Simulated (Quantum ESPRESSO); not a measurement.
# A series of single points on Ni

System: Ni (P6₃/mmc, 2 atoms in the cell).
Method: Kohn-Sham DFT of a periodic cell, PBEsol, GBRV 1.5 PBEsol, spin-polarised (Quantum ESPRESSO 7.5).

The 7 runs differ only in the geometry, by an even scaling of the cell at fixed fractional positions. The structure derives from a Materials Project entry.

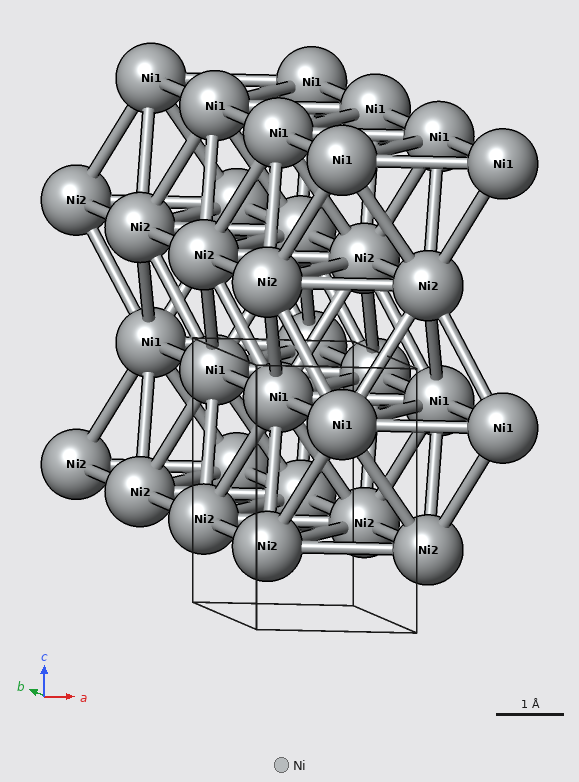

Figure 1. The structure of run 4 (ball-and-stick view of the cell of the calculation, repeated 2 × 4 × 2, seen slightly off an axis; atoms are numbered from 1 in the order of the input). An atom can appear more than once, as a periodic image.

**Input of run 4**
```
&CONTROL
  calculation = 'scf'
  prefix = 'pwscf'
  outdir = './tmp'
  pseudo_dir = './pseudo'
  tstress = .true.
  disk_io = 'nowf'
/
&SYSTEM
  ibrav = 0
  nat = 2
  ntyp = 1
  ecutwfc = 45
  ecutrho = 360
  nbnd = 29
  occupations = 'smearing'
  smearing = 'fd'
  degauss = 0.00367493
  nspin = 2
  starting_magnetization(1) = 0.0556
/
&ELECTRONS
  conv_thr = 4d-10
  electron_maxstep = 120
  mixing_beta = 0.3
/
ATOMIC_SPECIES
Ni    58.6934 ni_pbesol_v1.4.uspp.F.UPF
CELL_PARAMETERS angstrom
   2.4480228978    0.0000000000    0.0000000000
  -1.2240114489    2.1200500186    0.0000000000
   0.0000000000    0.0000000000    4.0728075700
ATOMIC_POSITIONS crystal
Ni     0.6666666667    0.3333333333    0.7500000000
Ni     0.3333333333    0.6666666667    0.2500000000
K_POINTS automatic
12 12 7 0 0 0
```

Command:
```bash
OMP_NUM_THREADS=1 mpirun -n 2 pw.x -nk 2 -in pw.in > pw.out
```

Lattice vectors (Å) and fractional positions of run 4:
```
   2.448023    0.000000    0.000000
  -1.224011    2.120050    0.000000
   0.000000    0.000000    4.072808
Ni  0.666667  0.333333  0.750000
Ni  0.333333  0.666667  0.250000
```

Run 2 differs from it as follows:
```diff
-   2.4480228978    0.0000000000    0.0000000000
-  -1.2240114489    2.1200500186    0.0000000000
-   0.0000000000    0.0000000000    4.0728075700
+   2.4149374515    0.0000000000    0.0000000000
+  -1.2074687258    2.0913971816    0.0000000000
+   0.0000000000    0.0000000000    4.0177628822
```

**Results, with one run withheld**

| run | volume per atom (Å³) | free energy per atom, from the lowest run given (meV) | pressure (GPa) |
| --- | --- | --- | --- |
| 1 | 9.935 | 18.23 | 12.14 |
| 2 | 10.146 | ? | ? |
| 3 | 10.357 | 0.00 | 1.38 |
| 4 | 10.569 | 0.75 | −3.14 |
| 5 | 10.780 | 7.15 | −7.16 |
| 6 | 10.992 | 18.56 | −10.72 |
| 7 | 11.203 | 34.39 | −13.83 |

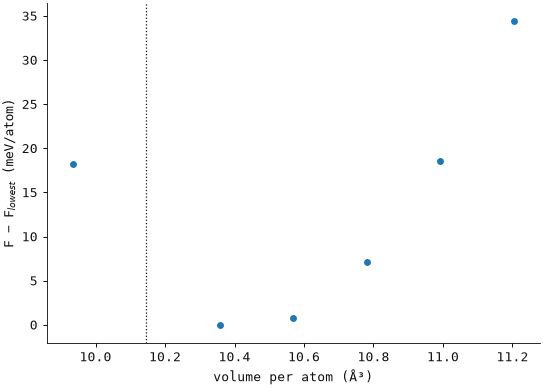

Figure 2. Free energy per atom of the runs given; the dotted line marks run 2.

What should run 2 give?

A cubic polynomial in V^(−2/3) (the Birch–Murnaghan form), fitted to the 6 runs given, misses them by at most 0.01 meV per atom. With x = V^(−2/3) − 0.20690 Å⁻², it reads F = 1.9498 − 1886.7 x + 3.7311e+05 x² + 7.3123e+05 x³ (meV per atom). At run 2 it gives 5.56 meV per atom, and the run itself gives 5.55. The slope of the fit gives a pressure −dF/dV of 6.82 GPa there, and the run prints 6.49 GPa. The two needn't agree exactly: the fit is approximate, and the printed stress is taken on a finite basis. The fit has its minimum at 10.435 Å³ per atom, where V d²F/dV² gives 227 GPa. Cell shape and fractional positions are held, so this is the stiffness under even scaling; the relaxed bulk modulus wasn't computed.

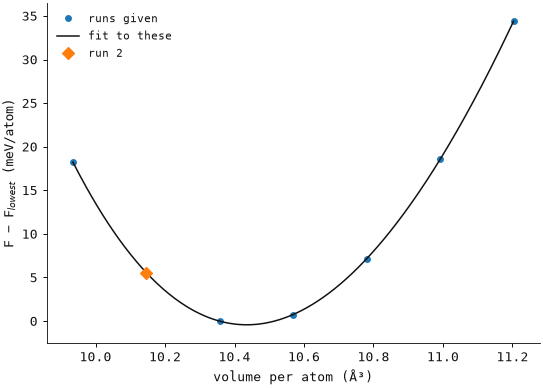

Figure 3. The fit and the withheld run.

**Some lines of the output (run 2)**
```
[...]
     total energy              =    -686.15447781 Ry
     total energy              =    -686.16903918 Ry
     total energy              =    -686.17187859 Ry
     total energy              =    -686.17193177 Ry
     total energy              =    -686.17193541 Ry
     total energy              =    -686.17193664 Ry
     total energy              =    -686.17193659 Ry
     total energy              =    -686.17193673 Ry
     total energy              =    -686.17193675 Ry
     the Fermi energy is    19.3665 ev
!    total energy              =    -686.17193675 Ry
     The total energy is F=E-TS. E is the sum of the following terms:
     Computing stress (Cartesian axis) and pressure
          total   stress  (Ry/bohr**3)                   (kbar)     P=       64.93
```

Time and hardware: 7 timed runs behind this (PBEsol single point; inputs of 2 atoms) took 25 to 42 s of wall time each (median 26 s), on 2 MPI ranks of Intel Xeon Platinum 8259CL (Skylake/Cascade Lake). The hosts were shared, so the times are rough.
